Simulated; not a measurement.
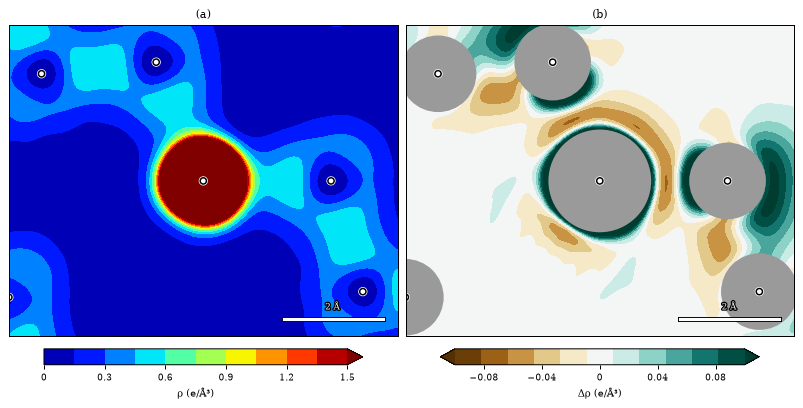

A point defect in Si7Ge, in a 64-site supercell (relaxed): (a) valence pseudo-density and (b) its difference from the perfect crystal, on a plane through the defect site (centre) and two of its neighbours; periodic copies of the defect may show near the edges. Circles mark nuclei; grey discs cover the cores in (b).

Host space group P-43m; k mesh 1×1×1 (Γ alone, too coarse to place levels well against the band edges), Gaussian smearing of 0.05 eV; spin-polarised. The host cell comes from a database of computed structures, not from a measurement. The defect started at one place with small seeded moments; other sites and spin states weren't tried.

Level of theory: DFT PBE, scalar-relativistic, plane waves, PAW.

> Which defect is it: a silicon vacancy, interstitial H or Hf on a silicon site?

Hf on a silicon site: the site holds an atom whose density differs from that of its host twins. Counted by group, the number of valence electrons is unchanged (the map also holds the semicore shells that the PAW files keep).

Timing: 3 timed runs behind this (inputs of 64 atoms) needed 2.3 s to 2.3 min of wall time each, on 8 threads of Intel Xeon Platinum 8488C (Sapphire Rapids). Launch command: `dft run input.yaml --threads 8 --pin off --max-ram 16384MiB --backend cpu --events-out ev --progress --plain --runs-dir out`. The machines were shared, and the program was a development build.
